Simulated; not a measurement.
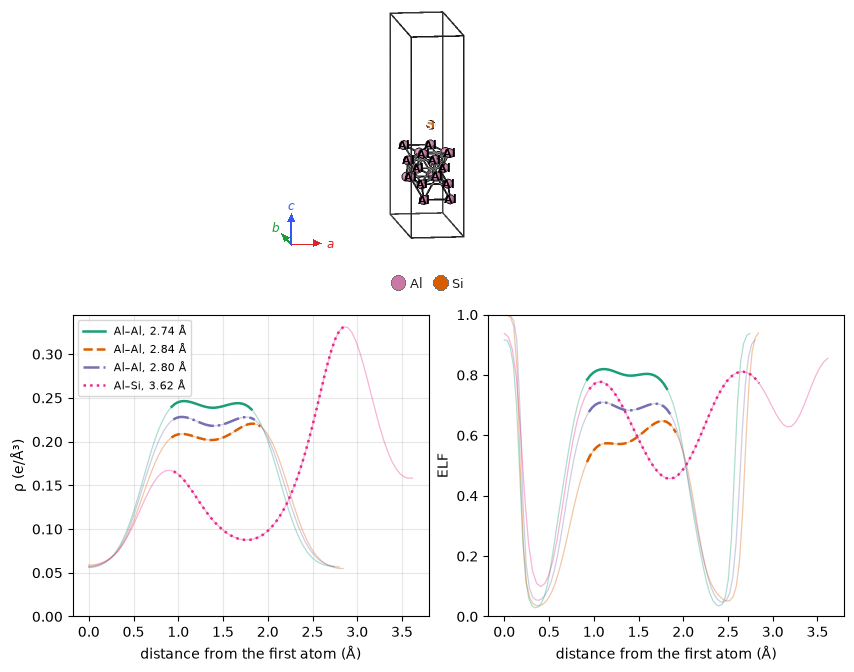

Figure. Al₁₈Si (slab). Valence electron density and electron localisation function along straight lines between neighbouring atoms. Thin, pale parts lie inside the atomic spheres. The structure is drawn too.

A point of a scan over the structure, not its minimum; not relaxed (largest force 1.8 eV/Å); PAW files of the earlier set (soft_1).

Theory: DFT PBE+D3(BJ), scalar-relativistic, plane waves, PAW.

In a PAW calculation such maps are meaningful between the atoms, not at the nuclei.

**What can be read from the curves?**

Al–Al (2.74 Å): ρ is about 0.24 e/Å³ halfway; the ELF peaks at about 0.80 between the atoms.
Al–Al (2.84 Å): ρ at the midpoint is about 0.2 e/Å³; the ELF peaks at about 0.65 between the atoms.
Al–Al (2.80 Å): ρ is about 0.22 e/Å³ halfway; the ELF peaks at about 0.70 between the atoms.
Al–Si (3.62 Å): ρ at the midpoint is about 0.09 e/Å³; the ELF peaks at about 0.80 in the valence shell of Si, 0.9 Å from its nucleus, and drops to about 0.45 between the two atoms.

Cost: the PBE+D3(BJ) single point behind this (19 atoms in its input) took 84 s of wall time on one thread of Arm Neoverse V2, with a peak memory of 1.1 GiB. The host was shared, so the time is rough. The program was a development build.
